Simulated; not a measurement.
Input

```
crystal:
  lattice:
    - [-3.2100057197, 3.2100057197, 2.7607675302]
    - [3.2100057197, -3.2100057197, 2.7607675302]
    - [3.2100057197, 3.2100057197, -2.7607675302]
  atoms:
    - { symbol: Sb, position: [0.84432, 0.65568, 0.5] }
    - { symbol: Sb, position: [0.34432, 0.84432, 0.18864] }
    - { symbol: Sb, position: [0.15568, 0.34432, 0.5] }
    - { symbol: Sb, position: [0.65568, 0.15568, 0.81136] }
    - { symbol: V, position: [0.75, 0.75, 0.0], spin: 2.0 }
    - { symbol: V, position: [0.25, 0.25, 0.0], spin: 2.0 }
hamiltonian:
  xc: pbesol
  pseudopotentials: { kind: paw }
magnetization:
  spin_polarized: true
kpoints:
  mp_grid: { grid: [6, 6, 6] }
scf:
  occupations: { method: fermi_dirac, width: 0.05 }
output:
  forces: true
  stress: true
  eigenvalues: true
  write_density: true
  write_potential: true
  elf: true
  volumetric_format: npy
```

Command:

```sh
dft run input.yaml --threads 2 --pin off --max-ram 5632MiB --backend cpu --events-out ev --progress --plain --runs-dir out
```

Below, planes, directions and counts refer to the conventional cell (a = 6.42 Å, b = 6.42 Å, c = 5.52 Å, α = 90.00°, β = 90.00°, γ = 90.00°).

Space group I4/mcm; computed pressure about 4 GPa in this cell; the program warned that a starting moment wasn't kept; spin-polarised, but the moments vanished.

Level of theory: Kohn-Sham DFT of a periodic cell, PBEsol, built-in PAW.

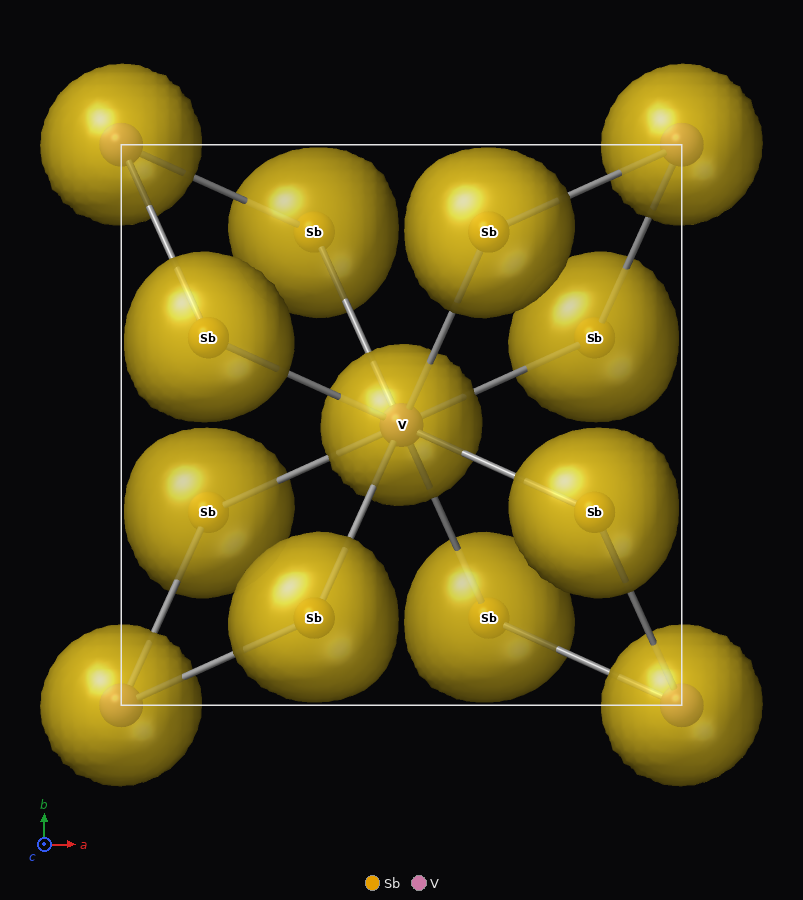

VSb₂. Isosurface of the valence charge density (pseudo) at 0.6 e/Å³ (yellow), seen along the c axis. Sticks mark near contacts.

In a PAW calculation such maps are meaningful between the atoms, not at the nuclei.

### How is the density connected at this value?

At this value the density breaks into separate islands; it holds about 70 % of the electrons treated as valence (semicore included). It bridges none of the near contacts. It is pinched off along the sampled V–V (2.76 Å), V–Sb (2.79 Å) and Sb–Sb (2.83 Å) contacts. On the grid the lowest density along these lines, outside the cores, is 0.28 e/Å³ (V–V, 2.76 Å), 0.29 e/Å³ (V–Sb, 2.79 Å) and 0.4 e/Å³ (Sb–Sb, 2.83 Å).

Timing: the PBEsol single point behind this (6 atoms in its input) took 41 s of wall time on 2 threads of Arm Neoverse N1, with a peak memory of 0.59 GiB. The host was shared, so the time is rough. The program was a development build.
